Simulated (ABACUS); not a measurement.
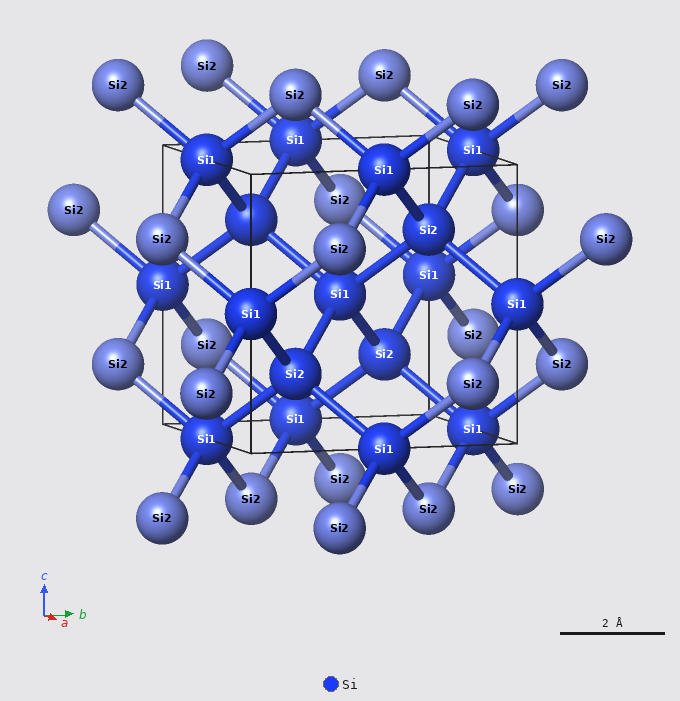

Fig. 1: The structure (ball-and-stick view of the cell 4 times as large as that of the calculation, set on its symmetry axes, seen slightly off an axis; neighbours outside the cell are drawn fainter; atoms are numbered from 1 in the order of the input). Near neighbours in the crystal (not all of them lie inside the picture): Si has 4 Si at 2.36 Å.

# Electronic-structure run, with input and output: Si (part 1 of 2)

System: Si (Fd-3m, 2 atoms in the cell).
Method: Kohn-Sham DFT of a periodic cell, PBEsol, PseudoDojo NC SR 0.4 PBEsol stringent, no spin polarisation (ABACUS 3.10.1).

The structure derives from a Materials Project entry.

**Input**
```
INPUT_PARAMETERS
suffix              Si
calculation         scf
basis_type          lcao
pseudo_dir          ./
orbital_dir         ./
symmetry            1
dft_functional      pbesol
ecutwfc             100
pseudo_rcut         10
nspin               1
nbands              14
ks_solver           genelpa
smearing_method     fd
smearing_sigma      0.00367493
scf_thr             1e-07
scf_nmax            100
mixing_type         broyden
mixing_beta         0.7
cal_force           1
cal_stress          1
out_mul             1
out_chg             1
out_pot             2
out_elf             1
```

**File STRU**
```
ATOMIC_SPECIES
Si 28.0850 Si.upf

NUMERICAL_ORBITAL
Si_confined-atom_7au_2s2p1d.orb

LATTICE_CONSTANT
1.8897261246

LATTICE_VECTORS
0.0000000000 2.7218511865 2.7218511865
2.7218511865 0.0000000000 2.7218511865
2.7218511865 2.7218511865 0.0000000000

ATOMIC_POSITIONS
Direct

Si
0.0
2
0.5000000000 0.5000000000 0.5000000000 1 1 1
0.7500000000 0.7500000000 0.7500000000 1 1 1
```

**File KPT**
```
K_POINTS
0
Gamma
7 7 7 0 0 0
```

Command:
```bash
OMP_NUM_THREADS=1 mpirun -np 4 abacus > log
```

**What the program printed**
```
ABACUS v3.10.1

               Atomic-orbital Based Ab-initio Computation at UStc

 ------------------------------------------------------------------------------------

 READING GENERAL INFORMATION
                           global_out_dir = OUT.Si/
                           global_in_card = INPUT
                               pseudo_dir = ./
                              orbital_dir = ./
                                    DSIZE = 4
                                    GSIZE = 1

 READING UNITCELL INFORMATION
                                    ntype = 1
                  lattice constant (Bohr) = 1.88973
              lattice constant (Angstrom) = 1

 READING ATOM TYPE 1
                               atom label = Si
                      L=0, number of zeta = 2
                      L=1, number of zeta = 2
                      L=2, number of zeta = 1
             number of atom for this type = 2

                        TOTAL ATOM NUMBER = 2
DIRECT COORDINATES
    atom                   x                   y                   z     mag                  vx                  vy                  vz
taud_Si1            0.5000000000        0.5000000000        0.5000000000  0.0000        0.0000000000        0.0000000000        0.0000000000
taud_Si2            0.7500000000        0.7500000000        0.7500000000  0.0000        0.0000000000        0.0000000000        0.0000000000

                          Volume (Bohr^3) = 272.157
                             Volume (A^3) = 40.3295

 Lattice vectors: (Cartesian coordinate: in unit of a_0)
                   +0            +2.72185            +2.72185
             +2.72185                  +0            +2.72185
             +2.72185            +2.72185                  +0
 Reciprocal vectors: (Cartesian coordinate: in unit of 2 pi/a_0)
            -0.183699           +0.183699           +0.183699
            +0.183699           -0.183699           +0.183699
            +0.183699           +0.183699           -0.183699
 The esolver type has been set to : ksdft_lcao

                PAO radial cut off (Bohr) = 10

 Read in pseudopotential file is Si.upf
                     pseudopotential type = NC
          exchange-correlation functional = PBESOL
                 nonlocal core correction = 1
                        valence electrons = 4
                                     lmax = 2
                           number of zeta = 2
                     number of projectors = 6
                           L of projector = 0
                           L of projector = 0
                           L of projector = 1
                           L of projector = 1
                           L of projector = 2
                           L of projector = 2
     initial pseudo atomic orbital number = 8

 SETUP THE ELECTRONS NUMBER
            electron number of element Si = 4
      total electron number of element Si = 8
            AUTOSET number of electrons:  = 8
                           occupied bands = 4
                                   NLOCAL = 26
                                   NBANDS = 14
                                   NBANDS = 14
                                   NLOCAL = 26

 SETUP THE PLANE WAVE BASIS
 energy cutoff for charge/potential (unit:Ry) = 400
            fft grid for charge/potential = [ 48, 48, 48 ]
                        fft grid division = [ 4, 4, 4 ]
        big fft grid for charge/potential = [ 12, 12, 12 ]
                                     nbxx = 432
                                     nrxx = 27648

 SETUP PLANE WAVES FOR CHARGE/POTENTIAL
                    number of plane waves = 36685
                         number of sticks = 1459

 PARALLEL PW FOR CHARGE/POTENTIAL
     PROC   COLUMNS(POT)             PW
        1            365           9172
        2            365           9172
        3            364           9170
        4            365           9171
 --------------- sum -------------------
        4           1459          36685
                            number of |g| = 358
                                  max |g| = 36.1748
                                  min |g| = 0

----------- Double Check Mixing Parameters Begin ------------
mixing_type: broyden
mixing_beta: 0.7
mixing_gg0: 1
mixing_gg0_min: 0.1
mixing_ndim: 8
----------- Double Check Mixing Parameters End ------------

 LATTICE VECTORS: (CARTESIAN COORDINATE: IN UNIT OF A0)
                   +0            +2.72185            +2.72185
             +2.72185                  +0            +2.72185
             +2.72185            +2.72185                  +0
                       right hand lattice = 1
                                   NORM_A = 3.84928
                                   NORM_B = 3.84928
                                   NORM_C = 3.84928
                           ALPHA (DEGREE) = 60
                           BETA  (DEGREE) = 60
                           GAMMA (DEGREE) = 60

 The lattice vectors have been changed (STRU_SIMPLE.cif)

(for optimal symmetric configuration:)
                             BRAVAIS TYPE = 3
                     BRAVAIS LATTICE NAME = 03. Cubic F (face-centered)
                                    ibrav = 3
                                    IBRAV = 3
                                  BRAVAIS = FACE CENTERED CUBIC
                       LATTICE CONSTANT A = 5.4437
Original cell was already a primitive cell.
                        ROTATION MATRICES = 48
              PURE POINT GROUP OPERATIONS = 24
                   SPACE GROUP OPERATIONS = 48
                                       C2 = 3
                                       C3 = 8
                                       C4 = 0
                                       C6 = 0
                                       S1 = 6
                                       S3 = 0
                                       S4 = 6
                                       S6 = 0
                              POINT GROUP = T_d
               POINT GROUP IN SPACE GROUP = O_h

 SETUP K-POINTS
                                    nspin = 1
                   Input type of k points = Monkhorst-Pack(Gamma)
                                   nkstot = 343
                       right hand lattice = 1
(for reciprocal lattice: )
                             BRAVAIS TYPE = 2
                     BRAVAIS LATTICE NAME = 02. Cubic I (body-centered)
                                    ibrav = 2
                       right hand lattice = 1
(for k-lattice: )
                             BRAVAIS TYPE = 2
                     BRAVAIS LATTICE NAME = 02. Cubic I (body-centered)
                                    ibrav = 2
                       right hand lattice = 1
                        ROTATION MATRICES = 48
                               nkstot_ibz = 20
K-POINTS REDUCTION ACCORDING TO SYMMETRY
     IBZ    DIRECT_X    DIRECT_Y    DIRECT_Z  WEIGHT  ibz2bz
       1  0.00000000  0.00000000  0.00000000  0.0029       0
       2  0.14285714  0.14285714  0.14285714  0.0233       1
       3  0.28571429  0.28571429  0.28571429  0.0233       2
       4  0.42857143  0.42857143  0.42857143  0.0233       3
       5  0.14285714  0.14285714  0.00000000  0.0175       8
       6  0.28571429  0.14285714  0.28571429  0.0700       9
       7  0.42857143  0.28571429  0.42857143  0.0700      10
       8 -0.42857143  0.42857143  0.42857143  0.0700      11
       9  0.42857143  0.28571429  0.28571429  0.0700      12
      10  0.28571429  0.14285714  0.14285714  0.0350      13
      11  0.28571429  0.28571429  0.00000000  0.0175      16
      12  0.42857143  0.42857143  0.14285714  0.0700      17
      13 -0.28571429  0.42857143  0.42857143  0.0700      18
      14 -0.42857143  0.28571429  0.28571429  0.0350      19
      15  0.42857143  0.42857143  0.00000000  0.0175      24
      16 -0.14285714  0.42857143  0.42857143  0.0350      25
      17  0.42857143  0.28571429  0.14285714  0.0700      66
      18 -0.42857143  0.42857143  0.28571429  0.1399      67
      19 -0.42857143  0.42857143  0.14285714  0.0700      74
      20 -0.28571429  0.42857143  0.28571429  0.0700      75

                               nkstot now = 20
[... K-POINTS DIRECT COORDINATES: 20 rows ...]

           k-point number in this process = 20
       minimum distributed K point number = 20
[... stars of the k points ...]

[... K-POINTS CARTESIAN COORDINATES: 20 rows ...]

[... K-POINTS DIRECT COORDINATES: 20 rows ...]

 SETUP PLANE WAVES FOR WAVE FUNCTIONS
     energy cutoff for wavefunc (unit:Ry) = 100
              fft grid for wave functions = [ 48, 48, 48 ]
                    number of plane waves = 5961
                         number of sticks = 433

 PARALLEL PW FOR WAVE FUNCTIONS
     PROC   COLUMNS(POT)             PW
        1            109           1492
        2            108           1489
        3            108           1489
        4            108           1491
 --------------- sum -------------------
        4            433           5961

 SET NONLOCAL PSEUDOPOTENTIAL PROJECTORS
 max number of nonlocal projetors among all species is 6

 -------------------------------------------
 SELF-CONSISTENT
 -------------------------------------------

 SETUP SEARCHING RADIUS FOR PROGRAM TO SEARCH ADJACENT ATOMS
                  longest orb rcut (Bohr) = 7
   longest nonlocal projector rcut (Bohr) = 1.94
                     search radius (Bohr) = 17.9
              searching radius is (Bohr)) = 17.9
         searching radius unit is (Bohr)) = 1.89
                         PeriodicBoundary = 1
                        Radius(unit:lat0) = 9.46
                                   glayer = [ 5, 5, 5 ]
                             glayer_minus = [ 4, 4, 4 ]

Find the coordinate range of the input atom(unit:lat0).
                                  min_tau = [ -19.1, -19.1, -19.1 ]
                                  max_tau = [ 25.9, 25.9, 25.9 ]
                                BoxNumber = [ 9, 9, 9 ]

 SETUP EXTENDED REAL SPACE GRID FOR GRID INTEGRATION
                          real space grid = [ 48, 48, 48 ]
                 big cell numbers in grid = [ 12, 12, 12 ]
             meshcell numbers in big cell = [ 4, 4, 4 ]
                        extended fft grid = [ 15, 15, 15 ]
                dimension of extened grid = [ 43, 43, 43 ]
                            UnitCellTotal = 125
              Atom number in sub-FFT-grid = 2
    Local orbitals number in sub-FFT-grid = 26
                                ParaV.nnr = 12427
                                 init_chg = atomic

 LCAO ALGORITHM --------------- ION=   1  ELEC=   1--------------------------------

 Density error is 0.146351726149
----------------------------------------------------------
     Energy           Rydberg                 eV
----------------------------------------------------------
 E_KohnSham     -16.9116808041       -230.0952216925
 E_Harris       -16.7152543777       -227.4227030563
 E_Fermi        0.4425456600         6.0211426017
----------------------------------------------------------

 LCAO ALGORITHM --------------- ION=   1  ELEC=   2--------------------------------

 Density error is 0.044767771326
----------------------------------------------------------
     Energy           Rydberg                 eV
----------------------------------------------------------
 E_KohnSham     -16.9120324591       -230.1000062049
 E_Harris       -16.8508163893       -229.2671188468
 E_Fermi        0.4597295152         6.2549409460
----------------------------------------------------------

 LCAO ALGORITHM --------------- ION=   1  ELEC=   3--------------------------------

 Density error is 0.00322339842328
----------------------------------------------------------
     Energy           Rydberg                 eV
```
